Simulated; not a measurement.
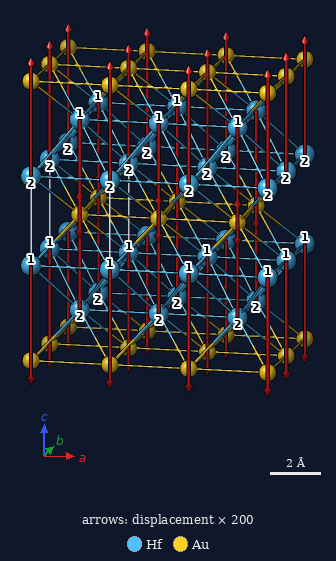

This is a relaxation of a crystal of Hf2Au (a generated structure, set up in I4/mmm). The starting structure is drawn; red arrows show the displacements (the part carried along by the change of the cell is left out), 200 times their true length.

A ball-and-stick model of the conventional cell (2 times the calculation's cell), repeated 3 × 2 × 1 with one cell outlined, seen slightly off an axis. Lengths and directions refer to the drawn axes.

Case: Zr → Hf on all its sites, cell and atoms relaxed.

Level of theory: DFT PBEsol, scalar-relativistic, plane waves, PAW.

The input:
```yaml
crystal:
  lattice:
    - [-1.6328133169, 1.6328133169, 5.7660070949]
    - [1.6328133169, -1.6328133169, 5.7660070949]
    - [1.6328133169, 1.6328133169, -5.7660070949]
  atoms:
    - { symbol: Hf, position: [0.3401862343, 0.3401862343, 0.0] }
    - { symbol: Hf, position: [0.6598137657, 0.6598137657, 0.0] }
    - { symbol: Au, position: [0.0, 0.0, 0.0] }
basis:
  ecutwfc: 420
kpoints:
  mp_grid: { grid: [18, 18, 18] }
hamiltonian:
  xc: pbesol
scf:
  occupations: { method: gaussian, width: 0.1 }
output:
  forces: true
  stress: true
  eigenvalues: true
relax:
  adjacent_minimum: "off"
  f_tol: 0.01
  max_steps: 60
  cell: { stress_tol: 0.1 }
```

Run as
```bash
dft run input.yaml --threads 1 --pin off --max-ram 2560MiB --backend cpu --events-out ev --progress --plain --runs-dir out
```

**Which element moves most?**

Hafnium: up to 0.025 Å, against 0.000 Å for gold.

**What did the optimiser do to the structure, and how much energy did it gain?**

The energy falls by 13.6 meV per atom in 3 accepted moves (5 points after the start). Largest force component: 0.38 eV/Å at the start, 0.0035 eV/Å at the end. Pressure: −4.45 GPa at the start and 0.02 GPa at the end. The line search rejected the trial step at point 1 of the run. At 1 point the geometry stayed and the basis and grid were re-selected for the new cell (energy shift of 0.2 meV per atom at most each time). The largest moves relative to the cell, 0.025 Å, are those of Hf1 and Hf2. Hf1 goes along −c. Au stays in place. The volume changes by −3.3 %, with a = b 3.266 → 3.211 Å (−1.7 %), c 11.532 → 11.542 Å (+0.1 %). Some distances before and after: Hf1–Hf2 3.108 → 3.047 Å, Hf1–Hf1 3.266 → 3.211 Å, Au3–Au3 3.266 → 3.211 Å, Hf1–Au3 2.954 → 2.941 Å. The space group stays I4/mmm (No. 139).

Run time: the PBEsol cell relaxation behind this (3 atoms in its input) took 7.5 min on one thread of Arm Neoverse V1, with a peak memory of 1.1 GiB. The host was shared, so the time is rough. The program was a development build.
